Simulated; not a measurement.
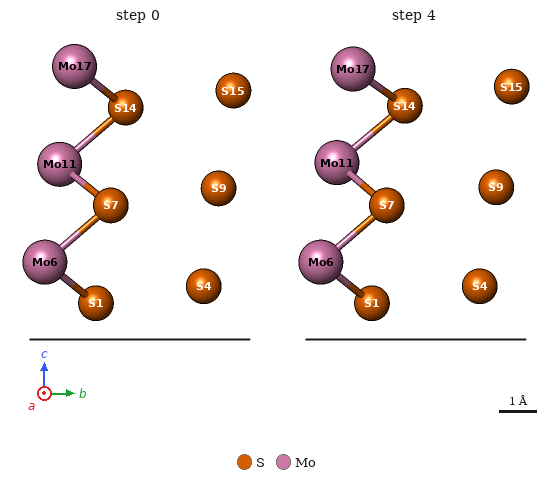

The structure of a slab of composition MoS$_{2}$ (cut from the R3m phase) before (left) and after (right) a constrained relaxation, at one scale.

Style: ball-and-stick. Shown: the cell of the calculation, outlined in the plane, without the vacuum, along the a axis.

Case: clean slab, lower half held. The slab is the (1 0 1) face of MoS2. 8 atoms are held fixed.

All numbers below come from DFT PBE+D3(BJ), scalar-relativistic, plane waves, PAW. Set-up: plane-wave cutoff 420 eV; k-point mesh 5 × 5 × 1; occupations gaussian; smearing width 0.05 eV; no spin polarisation; dipole correction; atoms relaxed in a fixed cell; force threshold 0.03 eV/Å; at most 70 steps.

### Describe what moved and what it gained.

After 4 geometry steps the energy has fallen by 0.236 eV per cell of the calculation. Largest force component left free by the constraints: 1.5 eV/Å at the start, 0.024 eV/Å at the end. The largest moves, 0.13 Å, are those of S atoms. By element the largest moves are S 0.13 Å, Mo 0.10 Å. The cell doesn't change. Some distances before and after: Mo–Mo 3.153 → 3.059 Å, Mo–S 2.399 → 2.360 Å, Mo–S 2.399 → 2.438 Å. Bond angles that change, for instance: S–Mo–S 135.4° → 142.3°, Mo–S–Mo 82.2° → 79.2°, S–Mo–S 81.3° → 84.2°.

A run of the PBE+D3(BJ) relaxation behind this (18 atoms in its input) took 3.8 min on 4 threads of Arm Neoverse V1, with a peak memory of 2.3 GiB. The command was `dft run input.yaml --threads 4 --pin off --max-ram 10240MiB --backend cpu --events-out ev --progress --plain --runs-dir out`. The host was shared, and the program was a development build.
